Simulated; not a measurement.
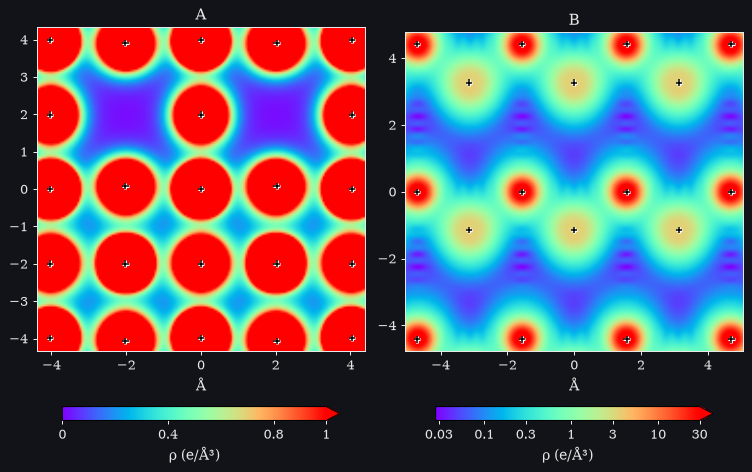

The valence pseudo-density of 2 systems, each on a plane through atoms (crosses mark nuclei in the plane).

The calculation used an electronic-structure code, DFT r2SCAN, scalar-relativistic, plane waves, PAW.

System 1: Ti3O4, the (010) plane of the conventional cell. Space group I4/mmm; a structure from a database of computed crystals, not necessarily the ambient phase; changed on purpose from its base cell (volume × 0.94, shape and atoms relaxed); computed pressure about 16 GPa in this cell; computed without spin polarisation.

```xyz
14
Lattice="4.0440 0.0000 0.0000 0.0000 4.0440 0.0000 0.0000 0.0000 7.9763" Properties=species:S:1:pos:R:3 pbc="T T T"
Ti    2.0220    0.0000    1.9941
Ti    0.0000    2.0220    5.9822
Ti    0.0000    0.0000    3.9881
Ti    2.0220    2.0220    0.0000
Ti    0.0000    2.0220    1.9941
Ti    2.0220    0.0000    5.9822
O     2.0220    0.0000    0.0000
O     0.0000    2.0220    3.9881
O     0.0000    0.0000    1.9153
O     2.0220    2.0220    5.9034
O     0.0000    2.0220    0.0000
O     2.0220    0.0000    3.9881
O     0.0000    0.0000    6.0610
O     2.0220    2.0220    2.0729
```

System 2: AlGaN2, the (010) plane of the calculation cell. Space group P-4m2; a cell that goes back to a database of computed crystals (as listed there, or changed since), not necessarily the ambient phase.

```
Al Ga N
1.0
     3.13853    0.00000    0.00000
     0.00000    3.13853    0.00000
     0.00000    0.00000    8.84471
Al Ga N
2 2 4
Direct
  0.50000 0.50000 0.25000
  0.50000 0.50000 0.75000
  0.00000 0.00000 0.00000
  0.00000 0.00000 0.50000
  0.50000 0.00000 0.36954
  0.50000 0.00000 0.86954
  0.00000 0.50000 0.13046
  0.00000 0.50000 0.63046
```

### Which map belongs to which system?

Panel A is system 1, Ti3O4: the plane holds Ti and O. Ti–O (2.02 Å): ρ at the midpoint is about 0.54 e/Å³. Panel B is system 2, AlGaN2: the plane holds Ga and N. Ga–N (1.95 Å): ρ is about 0.74 e/Å³ halfway.

Wall time of the runs: r2SCAN single point (8 atoms), 7.6 s on 2 threads of Intel Xeon 6975P-C (Granite Rapids); r2SCAN fixed-volume relaxation (7 atoms), 95 s on 2 threads of Arm Neoverse V2. Launch command: `dft run input.yaml --threads 2 --pin off --max-ram 5120MiB --backend cpu --events-out ev --progress --plain --runs-dir out`. Each time covers all that its run computed. The hosts were shared with other jobs. The program was a development build.
